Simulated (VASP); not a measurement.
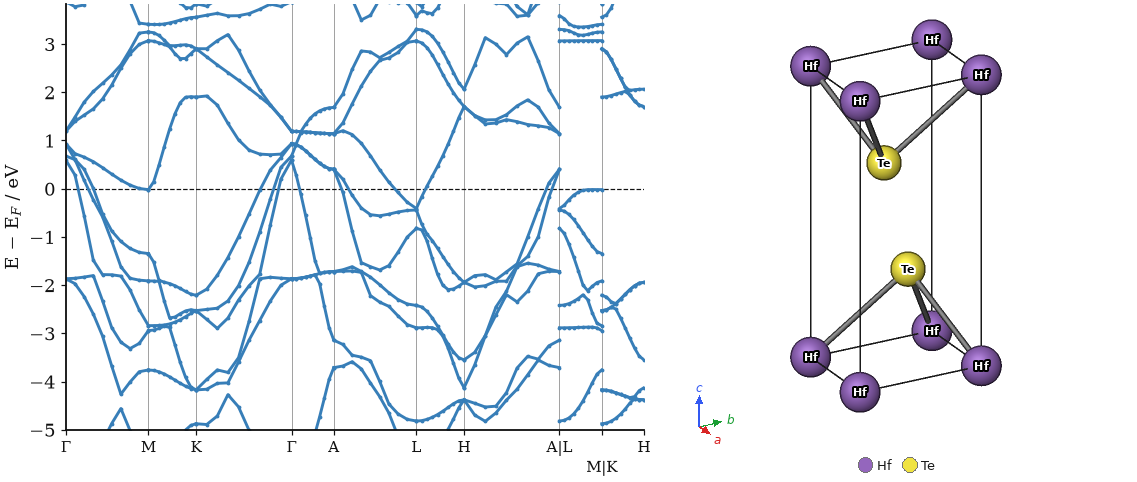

Band structure, beside the structure. Energies are counted from the Fermi level.

Input of the run:

POSCAR:
```
HfTe2                                   
1.0
    3.7809267856      0.0000000003      0.0000000000
   -1.8904633973      3.2743786444      0.0000000000
    0.0000000000      0.0000000000      6.4006034519
  Hf              Te            
     1     2
Direct
     0.0000000000000000    0.0000000000000000    0.0000000000000000
     0.3333333300000021    0.6666666699999979    0.2821918989735920
     0.6666666699999979    0.3333333300000021    0.7178081010264079
```

INCAR.step1:
```
SYSTEM = HfTe2
PREC = Accurate
ENCUT = 700
EDIFF = 1E-7
ISMEAR = 0
SIGMA = 0.02
LREAL = .False.
LASPH = .True.
NELM = 100
ALGO = Fast
ISIF = 2
LWAVE = .False.
LCHARG = .True.
LMAXMIX = 4
GGA = PS
IVDW = 12
NBANDS = 18
```

KPOINTS.step1:
```
Automatic mesh
0
Gamma
  9 9 6
  0 0 0
```

INCAR.step2:
```
SYSTEM = HfTe2
PREC = Accurate
ENCUT = 700
EDIFF = 1E-7
ISMEAR = 0
SIGMA = 0.05
LREAL = .False.
LASPH = .True.
NELM = 100
ALGO = Fast
ISIF = 2
LWAVE = .False.
LCHARG = .False.
LMAXMIX = 4
GGA = PS
IVDW = 12
NBANDS = 18
ICHARG = 11
```

KPOINTS.step2:
```
path GMKGALHA,LM,KH
10
line-mode
reciprocal
 0.0000000000  0.0000000000  0.0000000000  G
 0.5000000000  0.0000000000  0.0000000000  M

 0.5000000000  0.0000000000  0.0000000000  M
 0.3333333333  0.3333333333  0.0000000000  K

 0.3333333333  0.3333333333  0.0000000000  K
 0.0000000000  0.0000000000  0.0000000000  G

 0.0000000000  0.0000000000  0.0000000000  G
 0.0000000000  0.0000000000  0.5000000000  A

 0.0000000000  0.0000000000  0.5000000000  A
 0.5000000000  0.0000000000  0.5000000000  L

 0.5000000000  0.0000000000  0.5000000000  L
 0.3333333333  0.3333333333  0.5000000000  H

 0.3333333333  0.3333333333  0.5000000000  H
 0.0000000000  0.0000000000  0.5000000000  A

 0.5000000000  0.0000000000  0.5000000000  L
 0.5000000000  0.0000000000  0.0000000000  M

 0.3333333333  0.3333333333  0.0000000000  K
 0.3333333333  0.3333333333  0.5000000000  H
```

System: CdI2-type HfTe2, space group P-3m1 (No. 164), 3 atoms in the cell.

Method: PBEsol with D3(BJ) dispersion, VASP PAW PBE potentials, release 64 (Hf_pv, Te), no spin polarisation, no spin-orbit coupling, 9×9×6 k mesh, 700 eV cutoff, Gaussian smearing of 0.02 eV (VASP).

> Is there a gap at the Fermi level?

A metal: 4 bands cross the Fermi level along this path.

> Which levels at A lie nearest to the Fermi level?

At A the nearest levels lie 1.72 eV below and 0.40 eV above the Fermi level.

The PAW data sets were made with another functional. Spin-orbit coupling is left out, which matters for Hf and Te. The cell was derived from a database entry in an earlier step, so it needn't be the measured one. Bands are joined in order of energy, so crossings between the computed points show as kinks or gaps.

Timing: the PBEsol+D3(BJ) band structure behind this (3 atoms in its input) took 2.9 min of wall time on one MPI rank of Intel Xeon Platinum 8488C (Sapphire Rapids). The command was `mpirun -np 1 vasp_std > vasp.out`. The host was shared, so the time is rough.
